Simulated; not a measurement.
Consider CsAuBr₃.

```
Cs Au Br
1.0
     7.75920    0.00000    0.00000
     0.00000    7.75920    0.00000
     0.00000    0.00000   11.30790
Cs Au Br
4 4 12
Direct
  0.00000 0.50000 0.25000
  0.50000 0.00000 0.75000
  0.50000 0.00000 0.25000
  0.00000 0.50000 0.75000
  0.00000 0.00000 0.00000
  0.50000 0.50000 0.50000
  0.00000 0.00000 0.50000
  0.50000 0.50000 0.00000
  0.22200 0.22200 0.00000
  0.72200 0.72200 0.50000
  0.77800 0.22200 0.00000
  0.27800 0.72200 0.50000
  0.27800 0.27800 0.50000
  0.77800 0.77800 0.00000
  0.22200 0.77800 0.00000
  0.72200 0.27800 0.50000
  0.00000 0.00000 0.71220
  0.50000 0.50000 0.21220
  0.00000 0.00000 0.28780
  0.50000 0.50000 0.78780
```

Space group I4/mmm.

All numbers below come from DFT r2SCAN, plane waves, PAW.

What will maps of the valence pseudo-density show?

Au–Br (2.40 Å): the density is about 0.66 e/Å³ at the midpoint.
Cs–Br (3.90 Å): ρ at the midpoint is about 0.04 e/Å³.

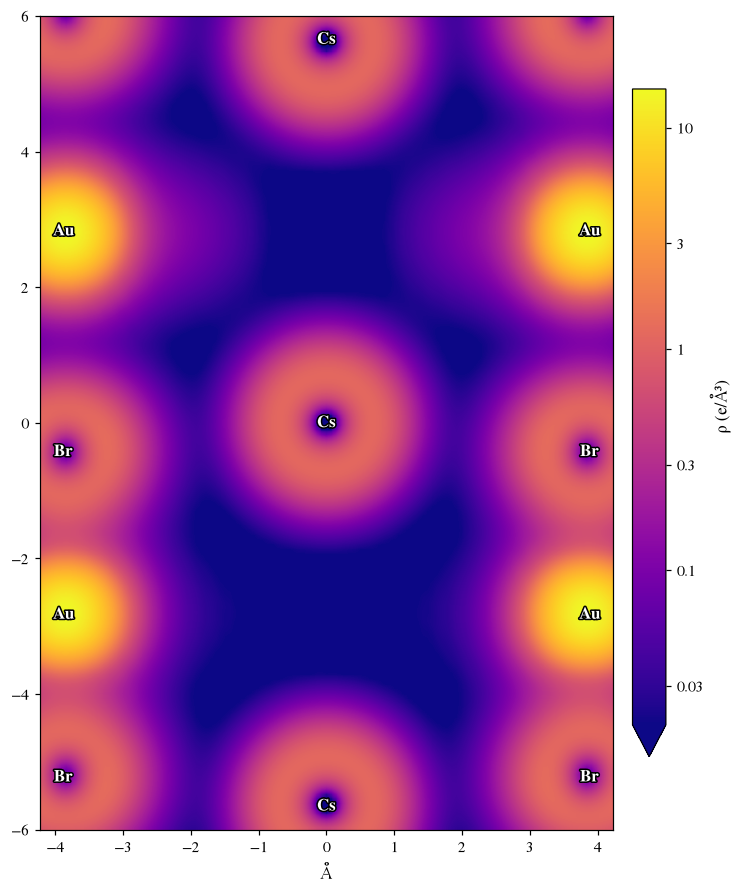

Computed valence pseudo-density on the (010) plane of the conventional cell. 

The density is the valence pseudo-density of a PAW calculation; it isn't the true density close to the nuclei.

The run behind this (10 atoms in its input) took 61 s of wall time on one thread of Arm Neoverse V2. The host was shared, so the time is rough. The program was a development build.
